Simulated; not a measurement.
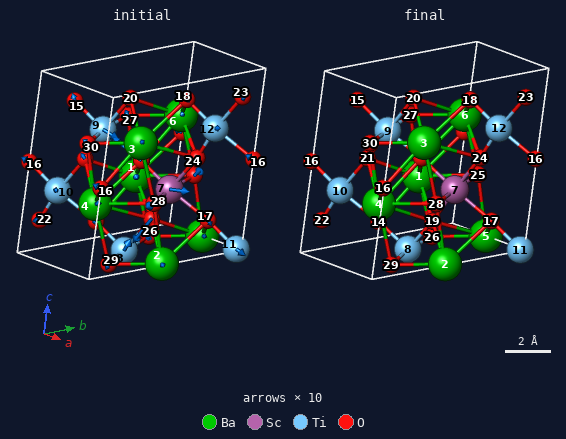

The structure of a defect cell of composition Ba₆ScTi₅O₁₈ before (left) and after (right) a relaxation, at one scale. The blue arrows give the displacements, magnified 10 times.

Style: ball-and-stick. Shown: the cell of the calculation (origin shifted), slightly off an axis.

The calculation used an electronic-structure code, DFT PBE, scalar-relativistic, plane waves, PAW. Settings: plane-wave cutoff 420 eV; k-point mesh 2 × 2 × 2; occupations gaussian; smearing width 0.02 eV; mesh shifted by (0.5, 0.5, 0.5); collinear spin; atoms relaxed in a fixed cell; force threshold 0.03 eV/Å; at most 40 steps.

**What changed between the two?**

The largest move is that of an O atom, 0.17 Å along [−1 −1 1]. Largest moves by element: O 0.17 Å, Sc 0.10 Å, Ti 0.09 Å, Ba 0.03 Å. The cell doesn't change. Near-neighbour distances that change, for instance: O–Ti 2.269 → 2.009 Å, O–Sc 1.846 → 2.098 Å, O–Sc 1.846 → 2.074 Å, O–Ti 1.846 → 1.964 Å. Bond angles that change, for instance: O–Sc–O 166.5° → 172.5°, O–Ti–O 172.0° → 177.9°, O–Sc–O 98.3° → 92.8°. Over 5 accepted moves (6 points after the start) the energy falls by 0.996 eV per cell of the calculation. The largest force component goes from 3.2 to 0.016 eV/Å. The line search rejected the trial step at point 3 of the run, counted from 0.

Limits of the set-up: the k-point mesh may be coarse for a cell with partly filled bands; the periodic images lie only 7.1 Å apart, so the values are limited by the cell's size.

The PBE relaxation behind this (30 atoms in its input) took 2.1 min of wall time on 8 threads of Arm Neoverse V1, with a peak memory of 2 GiB. Launch command: `dft run input.yaml --threads 8 --pin off --max-ram 16384MiB --backend cpu --events-out ev --progress --plain --runs-dir out`. The host was shared with other jobs. The program was a development build.
